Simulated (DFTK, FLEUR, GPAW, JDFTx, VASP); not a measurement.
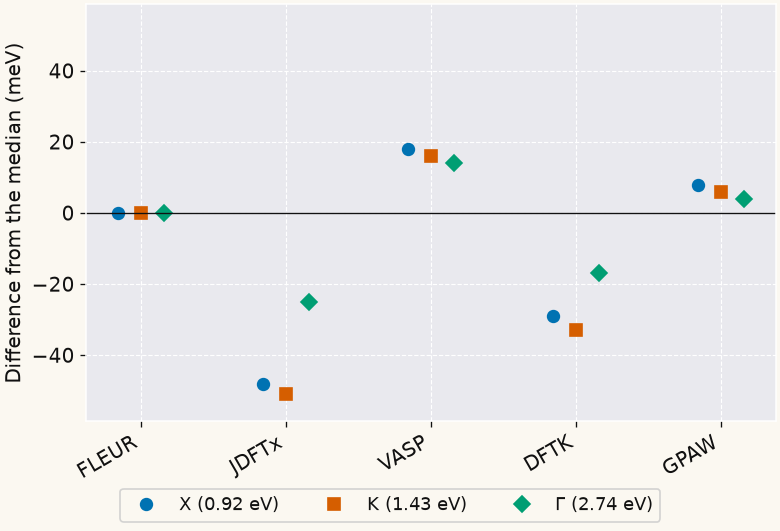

Lowest conduction level at each named k point, counted from the valence-band top at Γ, for diamond-type Si, space group Fd-3m (No. 227), 2 atoms in the primitive cell; cubic a = 5.444 Å. Five programs ran r2SCAN (no spin polarisation, no spin-orbit coupling) on the same cell and 8×8×8 k mesh. The plot shows each result less the median of the plane-wave and all-electron runs, which the legend gives. The smallest gap over all k points computed is less than these values: 0.83 eV in VASP, from the valence top at Γ to the conduction bottom at (0.375, 0.375, 0) in reduced coordinates.

What spread should one expect between these programs?

The plane-wave and all-electron programs (VASP, FLEUR, JDFTx, GPAW and DFTK) agree within 67 meV at these points. At a point that isn't plotted the departure is larger: −172 meV for JDFTx at L.

```
program          kind  valence electrons  X (eV)  K (eV)  Γ (eV)
  FLEUR  all-electron                  –   0.916   1.428   2.741
  JDFTx   plane waves                  8   0.868   1.377   2.716
   VASP   plane waves                  8   0.934   1.444   2.755
   DFTK   plane waves                  8   0.887   1.395   2.724
   GPAW   plane waves                  8   0.924   1.434   2.745
```

Settings. all-electron, Fermi-Dirac smearing of 0.05 eV (FLEUR MaX-R8.1 (later development tree)). SG15-PBE-1.2, 1088 eV cutoff, Fermi-Dirac smearing of 0.05 eV (JDFTx 1.7.0 (patched build)). VASP PAW PBE potentials, release 64 (Si), 520 eV cutoff, Fermi-Dirac smearing of 0.05 eV (VASP 6.6.1). cp2k.nc.sr.pbe.v0_1.largecore.gth (PBE, GTH), 735 eV cutoff, Fermi-Dirac smearing of 0.05 eV (DFTK). GPAW PAW data sets (gpaw-data 1.2.1), 600 eV cutoff, Fermi-Dirac smearing of 0.05 eV (GPAW).

LDA, GGA and most meta-GGA functionals understate gaps. VASP and GPAW: the PAW data sets were made with another functional. JDFTx and DFTK: the potentials were made for another functional. FLEUR: the meta-GGA is that of a development version, with a GGA for the radial functions and cores and without core tails. GTH potentials come without recommended cutoffs, and this one wasn't checked for convergence.

Wall times with 2 atoms in the input: r2SCAN band structure in GPAW, 81 s on one thread. The hosts were shared with other jobs.
